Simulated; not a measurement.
Al₃Au

```
Au Al
1.0
     3.91389    0.00000    0.00000
     0.00000    3.91389    0.00000
     0.00000    0.00000    7.81143
Au Al
2 6
Direct
  0.00000 0.00000 0.00000
  0.50000 0.50000 0.50000
  0.00000 0.00000 0.50000
  0.50000 0.50000 0.00000
  0.50000 0.00000 0.25000
  0.00000 0.50000 0.75000
  0.00000 0.50000 0.25000
  0.50000 0.00000 0.75000
```

Space group I4/mmm; a cell that goes back to a database of computed crystals (as listed there, or changed since), not necessarily the ambient phase; computed pressure about 10 GPa in this cell.

Computed with an electronic-structure code, Kohn-Sham DFT of a periodic cell, PBEsol, built-in PAW.

What will maps of the valence pseudo-density and electron localisation function show?

Answer. Al–Au (2.77 Å): the density is about 0.31 e/Å³ at the midpoint; the ELF is about 0.40 at the midpoint.

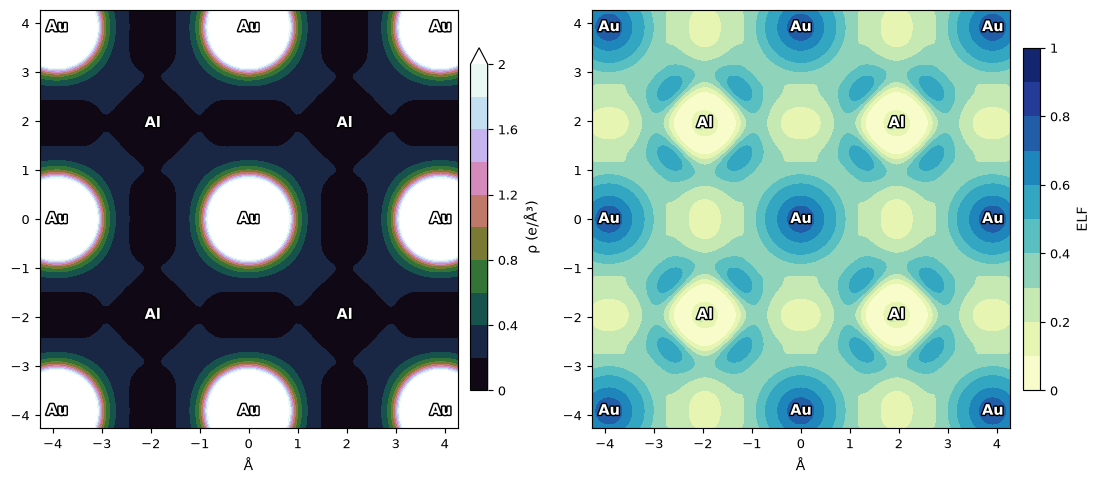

Computed valence pseudo-density and electron localisation function on the (001) plane of the conventional cell, in this order. 

Core electrons are frozen (PAW), and the valence fields are smoothed inside the atomic spheres.

Cost: the PBEsol cell relaxation behind this (4 atoms in its input) needed 21 s (wall time) on 2 threads of Arm Neoverse V1, with a peak memory of 0.41 GiB. Launch command: `dft run input.yaml --threads 2 --pin off --max-ram 5632MiB --backend cpu --events-out ev --progress --plain --runs-dir out`. The host was shared, so the time is rough. The program was a development build.
